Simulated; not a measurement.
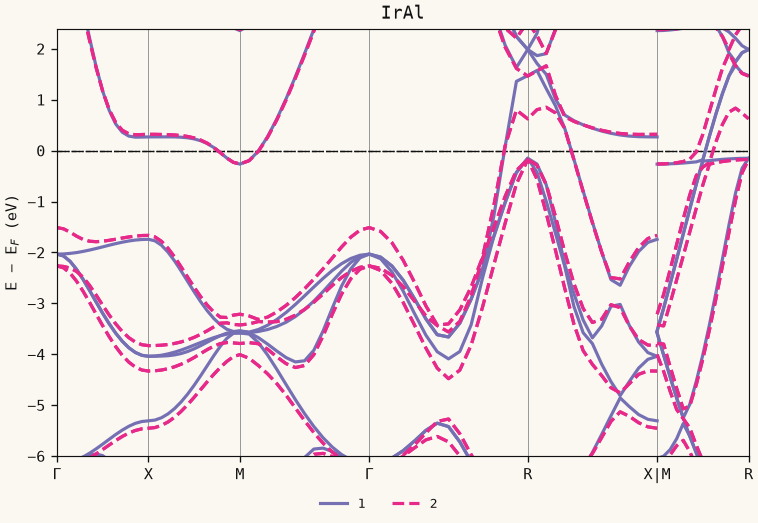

Band structures of CsCl-type IrAl, space group Pm-3m (No. 221), 2 atoms in the cell (cubic a = 2.995 Å), by two methods on the same cell. Each is counted from its own Fermi level.

### Which curve is which? The methods: r2SCAN+SOC, r2SCAN.

1 is r2SCAN; 2 is r2SCAN+SOC. r2SCAN gives a metal and r2SCAN+SOC gives a metal. Spin-orbit coupling splits levels that are degenerate without it.

Settings. r2SCAN: built-in PAW, no spin polarisation, no spin-orbit coupling, 7×7×7 k mesh, 500 eV cutoff, Fermi-Dirac smearing of 0.05 eV. r2SCAN+SOC: built-in PAW, spin-orbit coupling, no magnetisation, 7×7×7 k mesh, 500 eV cutoff, Fermi-Dirac smearing of 0.05 eV.

The PAW data sets were made with another functional. The cell comes from a database of computed structures, and whether it is the stable form of this composition wasn't checked.

Wall-clock times with 2 atoms in the input: r2SCAN band structure, 1.8 s; r2SCAN band structure with spin-orbit coupling, 7.2 s. They ran on 2 threads of Arm Neoverse V2. The times give a sense of scale, and aren't a controlled comparison. The hosts were shared with other jobs. The program was a development build.
